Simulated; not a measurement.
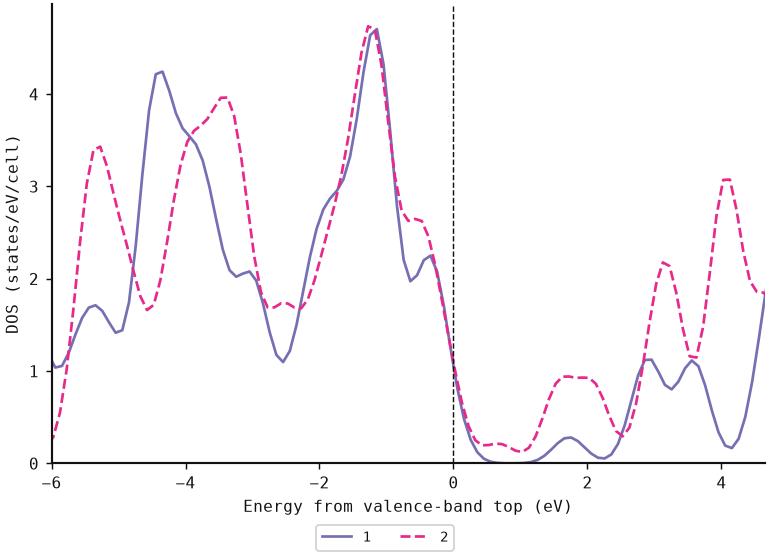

Total densities of states of WO₃, space group Pm-3m (No. 221), 4 atoms in the cell (cubic a = 3.806 Å), by two methods on the same cell. The DOS curves are built from the levels of the k mesh with Gaussians 0.55 eV wide, which also blur the band edges; ripples of that width can come from the mesh. Each is counted from its own valence-band top.

Q: Which curve is which? The methods: HSE06, PBE.

A: 1 is HSE06; 2 is PBE. HSE06 gives a gap of 1.69 eV and PBE gives a gap of 0.65 eV.

Settings. HSE06: built-in PAW, no spin polarisation, no spin-orbit coupling, 6×6×6 k mesh, 420 eV cutoff, Fermi-Dirac smearing of 0.05 eV. PBE: built-in PAW, no spin polarisation, no spin-orbit coupling, 7×7×7 k mesh, 420 eV cutoff, Fermi-Dirac smearing of 0.05 eV.

Gaps are the smallest over all k points computed. The cell is at 4 GPa in PBE and −5 GPa in HSE06. Spin-orbit coupling is left out, which matters for W. The usual form of WO3 is monoclinic. PBE: the k mesh misses the band edges, so the gap on the mesh is wider than the one along the path. LDA, GGA and most meta-GGA functionals understate gaps. HSE06: the PAW data sets were made with another functional.

Wall-clock times with 4 atoms in the input: PBE band structure, 9.2 s on 2 threads of Intel Xeon at 2.5 GHz (Skylake/Cascade Lake); HSE06 band structure, 50 s on one NVIDIA H100 GPU, with 2 threads of AMD EPYC 7R13 (Zen 3). The times give a sense of scale, and aren't a controlled comparison. The hosts were shared, so the times are rough. The program was a development build.
